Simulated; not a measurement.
## Energy of Ni along a strain of the cell

System: Ni (2 atoms in the cell).
Method: DFT PBEsol, scalar-relativistic, plane waves, PAW, spin-polarised.

The 6 runs differ only in the geometry, by a strain of the cell at fixed fractional positions. Against run 4, the strain is εxz = 0.5 η and εyz = 0.5 η. The structure derives from an entry of the Crystallography Open Database.

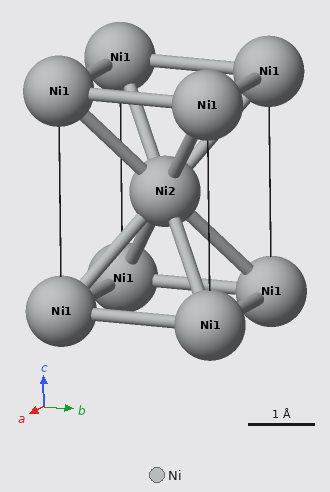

Figure 1. The structure of run 4 (ball-and-stick view of the cell of the calculation, seen slightly off an axis; atoms are numbered from 1 in the order of the input). An atom can appear more than once, as a periodic image.

### Input of run 4
```yaml
crystal:
  lattice:
    - [1.7315747009, 1.7315747009, 0.0]
    - [-1.7315747009, 1.7315747009, 0.0]
    - [0.0734644928, 0.0734644928, 3.4631494018]
  atoms:
    - { symbol: Ni, position: [0.0, 0.0, 0.0], spin: 0.73 }
    - { symbol: Ni, position: [0.5, 0.5, 0.5], spin: 0.73 }
basis:
  ecutwfc: 420
kpoints:
  mp_grid: { grid: [22, 22, 16] }
hamiltonian:
  xc: pbesol
scf:
  occupations: { method: gaussian, width: 0.1 }
output:
  forces: true
  stress: true
  eigenvalues: true
  populations: true
magnetization:
  spin_polarized: true
```

Command:
```bash
dft run input.yaml --threads 1 --pin off --max-ram 2560MiB --backend cpu --events-out ev --progress --plain --runs-dir out
```

Run 5 differs from it as follows:
```diff
-    - [0.0734644928, 0.0734644928, 3.4631494018]
+    - [0.0979526571, 0.0979526571, 3.4631494018]
```

### Results, with one run withheld

| run | strain parameter η (%) | free energy per atom, from the lowest run given (meV) | pressure (GPa) |
| --- | --- | --- | --- |
| 1 | −2.1213 | 0.00 | 0.01 |
| 2 | −1.4142 | 0.49 | 0.02 |
| 3 | −0.7071 | 1.95 | 0.08 |
| 4 | 0.0000 | 4.40 | 0.18 |
| 5 | 0.7071 | ? | ? |
| 6 | 2.1213 | 17.52 | 0.70 |

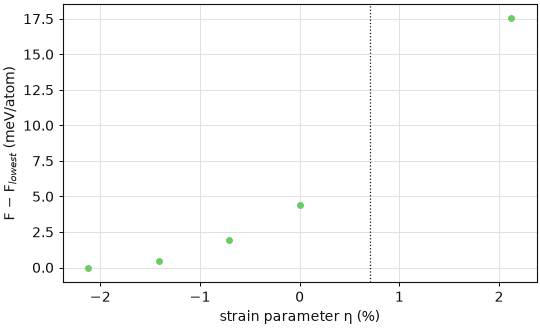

Figure 2. Free energy per atom of the runs given; the dotted line marks run 5.

Estimate the energy of run 5 from the others.

A cubic polynomial in the coordinate, fitted to the 5 runs given, misses them by under 0.01 meV per atom. With x = η + 0.4243, it reads F = 2.815 + 3.3187 x + 0.97331 x² − 0.0030305 x³ (meV per atom). At run 5 it gives 7.81 meV per atom, and the run itself gives 7.81. The fit has its minimum at η = −2.1158 %.

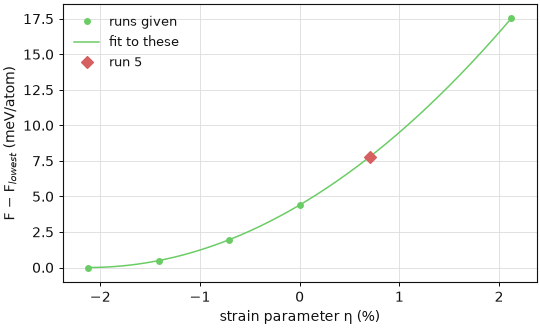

Figure 3. The fit and the withheld run.

### Output, shortened to warnings, some set-up lines, iterations and results (run 5)
```
Basis set: ecut = 420 eV, 385 PW (Γ), exchange–correlation on 36×36×48 points (8 copies of the dense FFT grid, shifted against one another)
Symmetry: 8 space group operations
k-points: 2136 of 7744
Initial density: superposition of atomic densities (chi_scale 0.1, normalization cell)
[...]
SCF iter   1: F=—  HF=-11608.600421 eV  |F-HF|=—  |Δ(HF+E_count)|=         —  Δρ=9.99e-2 (↑2.55e-2 ↓9.99e-2)  dr2=1.88e0  dr2_m=2.77e-1  M=1.656 μB ∫|m|=1.747 μB  β_m=0.30  …
SCF iter   2: F=—  HF=-11608.087567 eV  |F-HF|=—  |Δ(HF+E_count)|=   5.13e-1  Δρ=2.26e-2 (↑2.26e-2 ↓1.95e-2)  dr2=2.62e-2  dr2_m=5.83e-2  M=1.510 μB ∫|m|=1.620 μB  β_m=0.31  …
SCF iter   3: F=—  HF=-11608.755888 eV  |F-HF|=—  |Δ(HF+E_count)|=   6.68e-1  Δρ=1.87e-2 (↑1.87e-2 ↓9.89e-3)  dr2=4.10e-2  dr2_m=1.21e-2  M=1.440 μB ∫|m|=1.562 μB  β_m=0.51  …
SCF iter   4: F=—  HF=-11609.668999 eV  |F-HF|=—  |Δ(HF+E_count)|=   9.13e-1  Δρ=1.89e-2 (↑1.15e-2 ↓1.89e-2)  dr2=1.06e-1  dr2_m=4.47e-3  M=1.333 μB ∫|m|=1.477 μB  β_m=0.57  …
SCF iter   5: F=—  HF=-11609.890624 eV  |F-HF|=—  |Δ(HF+E_count)|=   2.22e-1  Δρ=1.78e-3 (↑9.02e-4 ↓1.78e-3)  dr2=1.23e-4  dr2_m=2.50e-4  M=1.301 μB ∫|m|=1.451 μB  β_m=0.71  …
SCF iter   6: F=—  HF=-11609.935475 eV  |F-HF|=—  |Δ(HF+E_count)|=   4.49e-2  Δρ=3.33e-3 (↑1.13e-3 ↓3.33e-3)  dr2=2.29e-3  dr2_m=3.13e-4  M=1.270 μB ∫|m|=1.426 μB  β_m=0.71  …
SCF iter   7: F=—  HF=-11609.939303 eV  |F-HF|=—  |Δ(HF+E_count)|=   3.83e-3  Δρ=4.28e-4 (↑8.53e-5 ↓4.28e-4)  dr2=2.54e-5  dr2_m=8.52e-6  M=1.263 μB ∫|m|=1.420 μB  β_m=0.72  …
SCF iter   8: F=—  HF=-11609.939358 eV  |F-HF|=—  |Δ(HF+E_count)|=   5.50e-5  Δρ=8.99e-5 (↑1.32e-5 ↓8.99e-5)  dr2=9.81e-7  dr2_m=3.29e-7  M=1.262 μB ∫|m|=1.419 μB  β_m=0.86  …
SCF iter   9: F=—  HF=-11609.939358 eV  |F-HF|=—  |Δ(HF+E_count)|=   2.22e-7  Δρ=5.13e-6 (↑4.76e-6 ↓5.13e-6)  dr2=3.16e-9  dr2_m=2.42e-9  M=1.262 μB ∫|m|=1.419 μB  β_m=0.83  …
SCF iter  10: F=-11609.939358 eV  HF=-11609.939358 eV  |F-HF|=1.72e-8  |Δ(HF+E_count)|=   3.52e-9  Δρ=9.21e-6 (↑4.44e-6 ↓9.21e-6)  dr2=2.25e-8  dr2_m=1.42e-9  M=1.262 μB …
SCF 1 converged in 10 iterations: F = -11609.939358 eV  dr2 = 2.25e-8
SCF converged after 10 iterations
Magnetization: 1.2616 μB (18.6308 up, 17.3692 down)
Absolute magnetization: 1.4201 μB (∫|ρ↑−ρ↓|, with the PAW one-centre terms)
Spin contamination: 0.0113 ħ² per cell (⟨S²⟩ above its minimum at these occupations)
Per-site moments (μB) at R_I (Å): [(0.6659891035756953, 0.9961586252809892), (0.6659891035756947, 0.9961586252809892)]
Free energy (F): -11609.939358 eV
Harris-Foulkes:  -11609.939358 eV  (|F-HF|=1.72e-8)
Internal energy: -11609.922728 eV  (E = F + TS)
E sigma→0 (E₀):  -11609.931043 eV
Entropy (-TS):   -0.016629 eV (-8.315 meV/atom)
Fermi energy:    19.089452 eV
--- Per-component energies (eV) ---
  E_band       = -536.827664
  E_kinetic    = 566.473354
  E_local      = -6718.087159  (includes V_loc(G=0)·N_el)
  E_nonlocal   = 1271.599773
  E_hartree    = 2803.346032
  E_xc         = -169.817865
  E_vxc        = -219.802944  (∫ρ·V_xc dr)
  E_paw        = -3188.218617  (= ΣΔE_a)
  E_vpaw       = -1043.719823  (= ΣTr[D̂ρ^β])
  E_aug_tail   = 0.001059  (compensation charges beyond the density's cutoff)
  E_ewald      = -6175.613883
  E_core_change = 0.394578  (= ΣΔE_core)
  E_smearing   = -0.016629  (= −TS)
  E_closure    = -0.000000  (closes the sum)
  Σ components = -11609.939358   (vs F -11609.939358, Δ=0.00e0)
--- Forces (eV/Å), atoms counted from 1 ---
  atom   1  Ni    -0.00000000     0.00000000    -0.00000000
  atom   2  Ni     0.00000000    -0.00000000    -0.00000000
  max |Σ_I F_I| component: 1.74e-29 eV/Å
--- Stress (GPa, compression-positive) ---
        0.117877      -0.144221      -4.251525
       -0.144221       0.117877      -4.251525
       -4.251525      -4.251525       0.708239
  P = ⅓ Tr σ = 0.3147 GPa (3.147 kbar)
--- Löwdin populations: 2 sites ---
  site symbol       q [e]    m [muB]
     0     Ni     17.7760     0.6579
     1     Ni     17.7760     0.6579
  spilling = 0.012445 (of n_electrons = 36.000000)
```

Time and hardware: 6 timed runs behind this (PBEsol single point; inputs of 2 atoms) took 57 s to 1.8 min of wall time each (median 97 s), on one thread of Intel Xeon 6975P-C (Granite Rapids) or Intel Xeon Platinum 8259CL (Skylake/Cascade Lake). The hosts were shared, and the program was a development build.
